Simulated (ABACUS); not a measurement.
Geometry relaxation of NdN (part 3 of 3)

The same run, continued: NdN (Fm-3m, 2 atoms in the cell); Kohn-Sham DFT of a periodic cell, PBE, PseudoDojo NC SR 0.4.1 PBE standard, lanthanides 3+ (f in core), no spin polarisation (ABACUS 3.10.1); cutoff 1142.88 eV, 7×7×7 k-mesh, fermi-dirac of 0.05 eV. The structure derives from an entry of the Crystallography Open Database.

Geometry of the input (Å; fractional positions):
```
-2.5660  0.0000  2.5660
0.0000  2.5660  2.5660
-2.5660  2.5660  0.0000
Nd 0.5000  0.5000  0.5000
N  0.0000  0.0000  0.0000
```

Log, continued:
```
----------------------------------------------------------
     Energy           Rydberg                 eV
----------------------------------------------------------
 E_KohnSham     -97.3897328807       -1325.0552938759
 E_Harris       -97.3904624581       -1325.0652202854
 E_Fermi        0.8750392439         11.9055196901
----------------------------------------------------------

 PW ALGORITHM --------------- ION=   5  ELEC=   2--------------------------------

 Density error is 0.000000095618
                          Error Threshold = 0.000000000330
----------------------------------------------------------
     Energy           Rydberg                 eV
----------------------------------------------------------
 E_KohnSham     -97.3897328753       -1325.0552938015
 E_Harris       -97.3891772582       -1325.0477342437
 E_Fermi        0.8749928785         11.9048888573
----------------------------------------------------------

 PW ALGORITHM --------------- ION=   5  ELEC=   3--------------------------------

 Density error is 0.000000007904
                          Error Threshold = 0.000000000330
----------------------------------------------------------
     Energy           Rydberg                 eV
----------------------------------------------------------
 E_KohnSham     -97.3897328907       -1325.0552940113
 E_KS(sigma->0) -97.3896115593       -1325.0536432132
 E_Harris       -97.3899495914       -1325.0582423756
 E_band         -1.4618752621        -19.8898333296
 E_one_elec     -1.5860552561        -21.5793888257
 E_Hartree      10.0860042402        137.2271277190
 E_xc           -24.8552768042       -338.1733899044
 E_Ewald        -81.0341624078       -1102.5263414041
 E_entropy(-TS) -0.0002426627        -0.0033015960
 E_descf        0.0000000000         0.0000000000
 E_exx          0.0000000000         0.0000000000
 E_Fermi        0.8750256909         11.9053352921
----------------------------------------------------------

 charge density convergence is achieved
 final etot is -1325.05529401125 eV
 EFERMI = 11.90533529208 eV

 STATE ENERGY(eV) AND OCCUPATIONS    NSPIN == 1
 1/5 kpoint (Cartesian) = 0.00000 0.00000 0.00000 (2975 pws)
       1     -24.514558       0.005831
       2      -5.128028       0.005831
       3      -5.128028       0.005831
       4      -5.128028       0.005831
       5      -0.419580       0.005831
       6      11.959569       0.001473
       7      11.959569       0.001473
       8      11.959569       0.001473
       9      14.625864       0.000000
      10      14.625864       0.000000
      11      14.625864       0.000000
      12      15.493615       0.000000

 2/5 kpoint (Cartesian) = -0.14224 0.14224 0.14224 (2963 pws)
       1     -24.486481       0.046647
       2      -5.505113       0.046647
       3      -5.149597       0.046647
       4      -5.149597       0.046647
       5      -0.023748       0.046647
       6      10.937059       0.046647
       7      11.319565       0.046647
       8      11.319565       0.046647
       9      14.805104       0.000000
      10      15.113683       0.000000
      11      15.113683       0.000000
      12      16.540801       0.000000

 3/5 kpoint (Cartesian) = -0.28449 0.28449 0.28449 (2938 pws)
       1     -24.422528       0.046647
       2      -6.203815       0.046647
       3      -5.197071       0.046647
       4      -5.197071       0.046647
       5       0.726702       0.046647
       6       9.424442       0.046647
       7      10.337521       0.046647
       8      10.337521       0.046647
       9      15.479396       0.000000
      10      16.339226       0.000000
      11      16.339226       0.000000
      12      18.275262       0.000000

 4/5 kpoint (Cartesian) = -0.42673 0.42673 0.42673 (2965 pws)
       1     -24.370351       0.046647
       2      -6.675352       0.046647
       3      -5.234185       0.046647
       4      -5.234185       0.046647
       5       1.256768       0.046647
       6       8.477900       0.046647
       7       9.751679       0.046647
       8       9.751679       0.046647
       9      16.642151       0.000000
      10      17.653926       0.000000
      11      17.653926       0.000000
      12      18.977953       0.000000

 5/5 kpoint (Cartesian) = 0.00000 0.00000 0.28449 (2950 pws)
       1     -24.477221       0.034985
       2      -5.491348       0.034985
       3      -5.214728       0.034985
       4      -5.214728       0.034985
       5       0.026187       0.034985
       6      10.324059       0.034985
       7      11.695107       0.034471
       8      11.695107       0.034471
       9      13.839690       0.000000
      10      15.765177       0.000000
      11      15.765177       0.000000
      12      16.156987       0.000000

------------------------------------------------------------------------------------------
 TOTAL-FORCE (eV/Angstrom)
------------------------------------------------------------------------------------------
                       Nd1         0.0000000000         0.0000000000         0.0000000000
                        N1         0.0000000000         0.0000000000         0.0000000000
------------------------------------------------------------------------------------------

----------------------------------------------------------------
 TOTAL-STRESS (KBAR)
----------------------------------------------------------------
        -0.0799154015        -0.0000000000         0.0000000000
         0.0000000000        -0.0799154015         0.0000000000
         0.0000000000         0.0000000000        -0.0799154015
----------------------------------------------------------------
 TOTAL-PRESSURE: -0.079915 KBAR

 Largest gradient in force is 0.000000 eV/A.
 Threshold is 0.005000 eV/A.

 Largest gradient in stress is 0.079915 kbar.
 Threshold is 0.200000 kbar.

 Relaxation is converged!

 --------------------------------------------
 !FINAL_ETOT_IS -1325.0552940112527267 eV
 --------------------------------------------
```

Trajectory as extended XYZ (Å, eV, eV/Å), 5 frames, from step=0 to step=4:
```
2
Lattice="-2.5660 0.0000 2.5660 0.0000 2.5660 2.5660 -2.5660 2.5660 0.0000" Properties=species:S:1:pos:R:3:forces:R:3 step=0 energy=-1325.05267 pressure_GPa=1.81
Nd   -2.5660    2.5660    2.5660    0.0000   0.0000   0.0000
N     0.0000    0.0000    0.0000    0.0000   0.0000   0.0000
2
Lattice="-2.5904 0.0000 2.5904 0.0000 2.5904 2.5904 -2.5904 2.5904 0.0000" Properties=species:S:1:pos:R:3:forces:R:3 step=1 energy=-1325.05179 pressure_GPa=-2.07
Nd   -2.5904    2.5904    2.5904    0.0000   0.0000   0.0000
N     0.0000    0.0000    0.0000    0.0000   0.0000   0.0000
2
Lattice="-2.5774 0.0000 2.5774 0.0000 2.5774 2.5774 -2.5774 2.5774 0.0000" Properties=species:S:1:pos:R:3:forces:R:3 step=2 energy=-1325.05529 pressure_GPa=-0.05
Nd   -2.5774    2.5774    2.5774    0.0000   0.0000   0.0000
N     0.0000    0.0000    0.0000    0.0000   0.0000   0.0000
2
Lattice="-2.5767 0.0000 2.5767 0.0000 2.5767 2.5767 -2.5767 2.5767 0.0000" Properties=species:S:1:pos:R:3:forces:R:3 step=3 energy=-1325.05529 pressure_GPa=0.05
Nd   -2.5767    2.5767    2.5767    0.0000   0.0000   0.0000
N     0.0000    0.0000    0.0000    0.0000   0.0000   0.0000
2
Lattice="-2.5771 0.0000 2.5771 0.0000 2.5771 2.5771 -2.5771 2.5771 0.0000" Properties=species:S:1:pos:R:3:forces:R:3 step=4 energy=-1325.05529 pressure_GPa=-0.01
Nd   -2.5771    2.5771    2.5771    0.0000   0.0000   0.0000
N     0.0000    0.0000    0.0000    0.0000   0.0000   0.0000
```

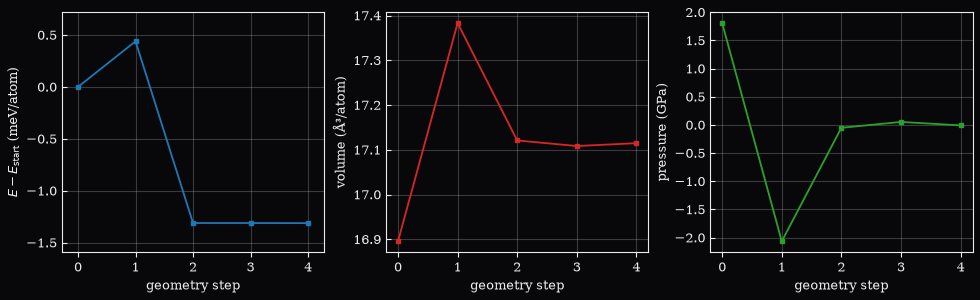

Progress of the relaxation, step by step (steps are counted from 0). The atoms keep their places relative to the cell (all moves are under 0.005 Å). The energy falls by 1.3 meV per atom in 4 geometry steps. All forces vanish by symmetry, so only the cell relaxes. The pressure goes from 1.81 to −0.01 GPa.

Command: `OMP_NUM_THREADS=1 mpirun -np 4 abacus > log`.
